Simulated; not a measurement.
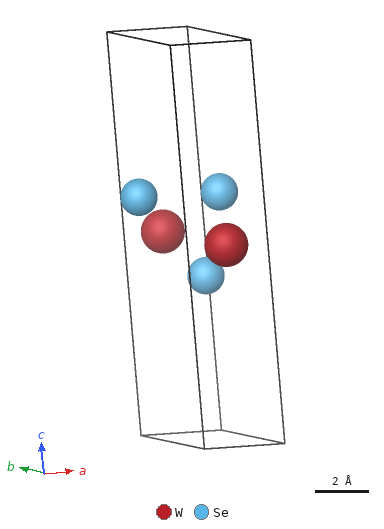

We look at a spheres-only model of the crystal from the side at a slight tilt. Lines trace the edges of the cell (the run's own, in a reduced setting).

WSe$_{2}$, a = 3.17 Å, b = 3.23 Å, c = 15.89 Å, α = 87.22°, β = 94.79°, γ = 122.02°.

Results below were computed with DFT r2SCAN, scalar-relativistic, plane waves, PAW; the settings were an energy cutoff of 500 eV, k-points about 0.20 Å⁻¹ apart, Gaussian smearing of 0.05 eV, no spin polarisation.

### Is the electronic structure metallic or gapped?

A semiconductor at this level, with a gap of 1.68 eV on the k-mesh (the true edges may lie between mesh points, so the gap can be somewhat smaller).

Provenance: a structure listed in the Materials Project. The cell was then strained or its atoms displaced on purpose. An electronic-structure calculation with the program was run on it.

At this level of theory the run's own cell isn't at rest (compressed, at 12 GPa and force components up to 4.7 eV/Å), so its distances can differ from those at equilibrium, the more so the softer the solid.

The r2SCAN single point behind this (3 atoms in its input) took 47 s of wall time on 2 threads of virtual AMD Turin (Zen 5), with a peak memory of 1 GiB. The command was `dft run input.yaml --threads 2 --pin off --max-ram 5120MiB --backend cpu --events-out ev --progress --plain --runs-dir out`. The host was shared with other jobs. The program was a development build.
